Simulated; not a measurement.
## Geometry relaxation of C (part 5 of 5)

C (slab, 7 atoms in the cell); DFT PBE+D3(BJ), scalar-relativistic, plane waves, PAW, spin-polarised; cutoff 420 eV, 12×12×1 k-mesh, Gaussian smearing of 0.05 eV, collinear spins. The structure derives from an entry of the Crystallography Open Database. The input holds or restrains some coordinates. It belongs to a series of runs on one base structure; here: C put at a bridge C-C site.

Geometry of the input (Å; fractional positions):
```
2.4650  0.0000  0.0000
-1.2325  2.1348  0.0000
0.0000  0.0000  25.6987
C  0.6667  0.3333  0.3308
C  0.3333  0.6667  0.3308
C  0.3333  0.6667  0.4611
C  0.0000  0.0000  0.4611
C  0.0000  0.0000  0.5914
C  0.6667  0.3333  0.5914
C  0.8333  0.6667  0.6443
```

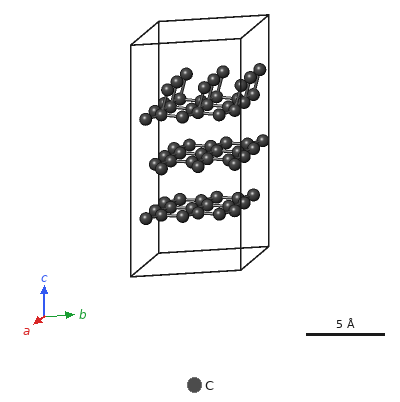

Figure 1. The geometry at step 15 of the log (ball-and-stick view of the 3 × 3 repeat of the cell, with the vacuum cut short, seen slightly off an axis).

Trajectory as extended XYZ, continued
```
7
Lattice="2.4650 0.0000 0.0000 -1.2325 2.1348 0.0000 0.0000 0.0000 25.6987" Properties=species:S:1:pos:R:3:forces:R:3 step=7 energy=-1751.70326
C     1.2325    0.7116    8.5000    0.0000   0.0556   0.0219
C     0.0000    1.4232    8.5016    0.0000  -0.0464  -0.0176
C     0.0000    1.6593   11.8870    0.0000  -0.0042   0.0011
C     0.0000    0.2359   11.8881    0.0000  -0.0007  -0.0020
C     0.0000   -0.2953   15.1662    0.0000   0.0606  -0.0220
C     1.2325    0.4303   15.1667    0.0000  -0.0569   0.0035
C     1.2325    1.1285   16.8437    0.0000  -0.0080   0.0151
7
Lattice="2.4650 0.0000 0.0000 -1.2325 2.1348 0.0000 0.0000 0.0000 25.6987" Properties=species:S:1:pos:R:3:forces:R:3 step=8 energy=-1751.70356
C     1.2325    0.7116    8.5000    0.0000   0.0545   0.0236
C     0.0000    1.4232    8.5016    0.0000  -0.0459  -0.0163
C     0.0000    1.6528   11.8966    0.0000  -0.0056  -0.0038
C     0.0000    0.2294   11.8975    0.0000   0.0000  -0.0038
C     0.0000   -0.3602   15.1634    0.0000   0.0325  -0.0193
C     1.2325    0.3649   15.1650    0.0000  -0.0246   0.0111
C     1.2325    1.0609   16.8422    0.0000  -0.0109   0.0084
7
Lattice="2.4650 0.0000 0.0000 -1.2325 2.1348 0.0000 0.0000 0.0000 25.6987" Properties=species:S:1:pos:R:3:forces:R:3 step=9 energy=-1751.70430
C     1.2325    0.7116    8.5000    0.0000   0.0422   0.0195
C     0.0000    1.4232    8.5016    0.0000  -0.0353  -0.0189
C     0.0000    1.5997   11.8700    0.0000  -0.0031   0.0039
C     0.0000    0.1764   11.8709    0.0000  -0.0042   0.0060
C     0.0000   -0.5454   15.1639    0.0000  -0.0521  -0.0282
C     1.2325    0.1782   15.1693    0.0000   0.0746   0.0217
C     1.2325    0.8659   16.8456    0.0000  -0.0222  -0.0040
7
Lattice="2.4650 0.0000 0.0000 -1.2325 2.1348 0.0000 0.0000 0.0000 25.6987" Properties=species:S:1:pos:R:3:forces:R:3 step=10 energy=-1751.70546
C     1.2325    0.7116    8.5000    0.0000   0.0163   0.0195
C     0.0000    1.4232    8.5016    0.0000  -0.0140  -0.0185
C     0.0000    1.4879   11.8651    0.0000  -0.0045  -0.0014
C     0.0000    0.0647   11.8660    0.0000  -0.0001   0.0007
C     0.0000   -0.7229   15.1282    0.0000  -0.0656  -0.0327
C     1.2325    0.0003   15.1385    0.0000   0.1085   0.0532
C     1.2325    0.6736   16.8142    0.0000  -0.0406  -0.0208
7
Lattice="2.4650 0.0000 0.0000 -1.2325 2.1348 0.0000 0.0000 0.0000 25.6987" Properties=species:S:1:pos:R:3:forces:R:3 step=11 energy=-1751.70736
C     1.2325    0.7116    8.5000    0.0000  -0.0170   0.0168
C     0.0000    1.4232    8.5016    0.0000   0.0149  -0.0206
C     0.0000    1.3632   11.8506    0.0000  -0.0033  -0.0026
C     0.0000   -0.0597   11.8514    0.0000   0.0015   0.0026
C     0.0000   -0.8884   15.1003    0.0000   0.0100  -0.0938
C     1.2325   -0.1644   15.1181    0.0000   0.0631   0.0818
C     1.2325    0.4808   16.7867    0.0000  -0.0693   0.0158
7
Lattice="2.4650 0.0000 0.0000 -1.2325 2.1348 0.0000 0.0000 0.0000 25.6987" Properties=species:S:1:pos:R:3:forces:R:3 step=12 energy=-1751.71081
C     1.2325    0.7116    8.5000    0.0000  -0.0470   0.0151
C     0.0000    1.4232    8.5016    0.0000   0.0422  -0.0228
C     0.0000    1.2563   11.8429    0.0000  -0.0027   0.0015
C     0.0000   -0.1664   11.8439    0.0000   0.0018   0.0001
C     0.0000   -1.0472   15.0837    0.0000   0.0382  -0.1279
C     1.2325   -0.3232   15.1109    0.0000   0.0740   0.1540
C     1.2325    0.2870   16.7790    0.0000  -0.1064  -0.0199
7
Lattice="2.4650 0.0000 0.0000 -1.2325 2.1348 0.0000 0.0000 0.0000 25.6987" Properties=species:S:1:pos:R:3:forces:R:3 step=13 energy=-1751.71753
C     1.2325    0.7116    8.5000    0.0000  -0.0712   0.0144
C     0.0000    1.4232    8.5016    0.0000   0.0651  -0.0246
C     0.0000    1.1663   11.8411    0.0000  -0.0025   0.0008
C     0.0000   -0.2563   11.8419    0.0000   0.0012   0.0030
C     0.0000   -1.1949   15.0784    0.0000   0.0441  -0.2235
C     1.2325   -0.4716   15.1171    0.0000   0.1131   0.1886
C     1.2325    0.0949   16.7756    0.0000  -0.1498   0.0413
7
Lattice="2.4650 0.0000 0.0000 -1.2325 2.1348 0.0000 0.0000 0.0000 25.6987" Properties=species:S:1:pos:R:3:forces:R:3 step=14 energy=-1751.73144
C     1.2325    0.7116    8.5000    0.0000  -0.0929   0.0146
C     0.0000    1.4232    8.5016    0.0000   0.0865  -0.0262
C     0.0000    1.0795   11.8423    0.0000  -0.0016   0.0044
C     0.0000   -0.3428   11.8432    0.0000   0.0014  -0.0003
C     0.0000   -1.3355   15.0729    0.0000   0.1463  -0.3244
C     1.2325   -0.6123   15.1265    0.0000   0.1203   0.2481
C     1.2325   -0.1014   16.7879    0.0000  -0.2600   0.0838
7
Lattice="2.4650 0.0000 0.0000 -1.2325 2.1348 0.0000 0.0000 0.0000 25.6987" Properties=species:S:1:pos:R:3:forces:R:3 step=15 energy=-1751.76971
C     1.2325    0.7116    8.5000    0.0000  -0.0980   0.0154
C     0.0000    1.4232    8.5016    0.0000   0.0919  -0.0263
C     0.0000    1.0267   11.8468    0.0000  -0.0021   0.0032
C     0.0000   -0.3955   11.8476    0.0000   0.0045   0.0002
C     0.0000   -1.4397   15.0682    0.0000   0.2719  -0.4633
C     1.2325   -0.7179   15.1399    0.0000   0.1461   0.4340
C     1.2325   -0.2912   16.8138    0.0000  -0.4144   0.0367
7
Lattice="2.4650 0.0000 0.0000 -1.2325 2.1348 0.0000 0.0000 0.0000 25.6987" Properties=species:S:1:pos:R:3:forces:R:3 step=16 energy=-1751.84088
C     1.2325    0.7116    8.5000    0.0000  -0.0961   0.0164
C     0.0000    1.4232    8.5016    0.0000   0.0904  -0.0257
C     0.0000    1.0019   11.8522    0.0000   0.0027  -0.0014
C     0.0000   -0.4201   11.8529    0.0000  -0.0010   0.0030
C     0.0000   -1.5000   15.0599    0.0000   0.2313  -0.5840
C     1.2325   -0.7820   15.1564    0.0000   0.2042   0.6425
C     1.2325   -0.4859   16.8301    0.0000  -0.4314  -0.0508
7
Lattice="2.4650 0.0000 0.0000 -1.2325 2.1348 0.0000 0.0000 0.0000 25.6987" Properties=species:S:1:pos:R:3:forces:R:3 step=17 energy=-1751.91475
C     1.2325    0.7116    8.5000    0.0000  -0.0860   0.0167
C     0.0000    1.4232    8.5016    0.0000   0.0807  -0.0254
C     0.0000    0.9795   11.8545    0.0000   0.0023  -0.0008
C     0.0000   -0.4426   11.8554    0.0000  -0.0007   0.0024
C     0.0000   -1.5463   15.0534    0.0000   0.1284  -0.6209
C     1.2325   -0.8321   15.1819    0.0000   0.1902   0.6262
C     1.2325   -0.6761   16.8312    0.0000  -0.3149   0.0018
7
Lattice="2.4650 0.0000 0.0000 -1.2325 2.1348 0.0000 0.0000 0.0000 25.6987" Properties=species:S:1:pos:R:3:forces:R:3 step=18 energy=-1751.94952
C     1.2325    0.7116    8.5000    0.0000  -0.0635   0.0168
C     0.0000    1.4232    8.5016    0.0000   0.0584  -0.0241
C     0.0000    0.9727   11.8581    0.0000   0.0129   0.0024
C     0.0000   -0.4495   11.8594    0.0000  -0.0094   0.0072
C     0.0000   -1.5090   14.9890    0.0000  -0.0230   0.5025
C     1.2325   -0.7979   15.2305    0.0000  -0.1935  -0.1039
C     1.2325   -0.8688   16.8599    0.0000   0.2181  -0.4010
7
Lattice="2.4650 0.0000 0.0000 -1.2325 2.1348 0.0000 0.0000 0.0000 25.6987" Properties=species:S:1:pos:R:3:forces:R:3 step=19 energy=-1751.96784
C     1.2325    0.7116    8.5000    0.0000  -0.0729   0.0193
C     0.0000    1.4232    8.5016    0.0000   0.0678  -0.0217
C     0.0000    0.9993   11.8706    0.0000  -0.0100   0.0039
C     0.0000   -0.4232   11.8719    0.0000   0.0138   0.0019
C     0.0000   -1.5328   15.0253    0.0000  -0.0155  -0.0427
C     1.2325   -0.8212   15.2377    0.0000  -0.0010  -0.0437
C     1.2325   -0.8244   16.8428    0.0000   0.0178   0.0831
7
Lattice="2.4650 0.0000 0.0000 -1.2325 2.1348 0.0000 0.0000 0.0000 25.6987" Properties=species:S:1:pos:R:3:forces:R:3 step=20 energy=-1751.96826
C     1.2325    0.7116    8.5000    0.0000  -0.0701   0.0204
C     0.0000    1.4232    8.5016    0.0000   0.0650  -0.0202
C     0.0000    1.0176   11.8776    0.0000   0.0021  -0.0023
C     0.0000   -0.4047   11.8787    0.0000   0.0016   0.0019
C     0.0000   -1.5302   15.0221    0.0000   0.0053  -0.0007
C     1.2325   -0.8182   15.2346    0.0000  -0.0056   0.0048
C     1.2325   -0.8155   16.8464    0.0000   0.0017  -0.0039
7
Lattice="2.4650 0.0000 0.0000 -1.2325 2.1348 0.0000 0.0000 0.0000 25.6987" Properties=species:S:1:pos:R:3:forces:R:3 step=21 energy=-1751.96876
C     1.2325    0.7116    8.5000    0.0000  -0.0529   0.0254
C     0.0000    1.4232    8.5016    0.0000   0.0483  -0.0129
C     0.0000    1.1519   11.9105    0.0000   0.0077  -0.0109
C     0.0000   -0.2705   11.9119    0.0000  -0.0052  -0.0069
C     0.0000   -1.3387   15.0411    0.0000  -0.0001   0.0001
C     1.2325   -0.6268   15.2541    0.0000  -0.0073  -0.0033
C     1.2325   -0.6267   16.8648    0.0000   0.0096   0.0085
7
Lattice="2.4650 0.0000 0.0000 -1.2325 2.1348 0.0000 0.0000 0.0000 25.6987" Properties=species:S:1:pos:R:3:forces:R:3 step=22 energy=-1751.96829 accepted=F
C     1.2325    0.7116    8.5000    0.0000  -0.0233   0.0138
C     0.0000    1.4232    8.5016    0.0000   0.0197  -0.0196
C     0.0000    1.2993   11.8455    0.0000   0.0132   0.0196
C     0.0000   -0.1233   11.8471    0.0000  -0.0120   0.0151
C     0.0000   -1.1536   15.0761    0.0000   0.0144   0.0320
C     1.2325   -0.4415   15.2888    0.0000  -0.0049   0.0009
C     1.2325   -0.4343   16.9048    0.0000  -0.0072  -0.0618
7
Lattice="2.4650 0.0000 0.0000 -1.2325 2.1348 0.0000 0.0000 0.0000 25.6987" Properties=species:S:1:pos:R:3:forces:R:3 step=23 energy=-1751.96942
C     1.2325    0.7116    8.5000    0.0000  -0.0387   0.0207
C     0.0000    1.4232    8.5016    0.0000   0.0344  -0.0154
C     0.0000    1.2263   11.8818    0.0000   0.0011  -0.0004
C     0.0000   -0.1963   11.8833    0.0000   0.0009  -0.0002
C     0.0000   -1.2472   15.0377    0.0000   0.0014  -0.0003
C     1.2325   -0.5353   15.2500    0.0000   0.0001  -0.0008
C     1.2325   -0.5315   16.8618    0.0000   0.0009  -0.0036
```

Results in brief

```csv
quantity,value
outcome,converged under the restraints of the input
electrons treated,28
free energy,−1751.9694 eV
"work function, top face",5.84 eV
"work function, bottom face",4.24 eV
Fermi energy,0.603 eV
gap on the k-point mesh,none (metallic)
net moment of the cell,0.00 μB
integrated absolute moment,0.00 μB
final volume,135.24 Å³
work function (upper face),5.84 eV
"largest force (length of the vector) at the end, held atoms and coordinates included",0.044 eV/Å
hardware,"1 thread of Arm Neoverse N1, 24 GiB of memory available, shared host"
wall time,41 min
peak memory,0.55 GiB
```

The electronic state found may not be the lowest one. Notes on the run: a screening estimate came out negative during mixing; starting moments were lost or changed; the exchange-correlation potential is rough where the density is thin.
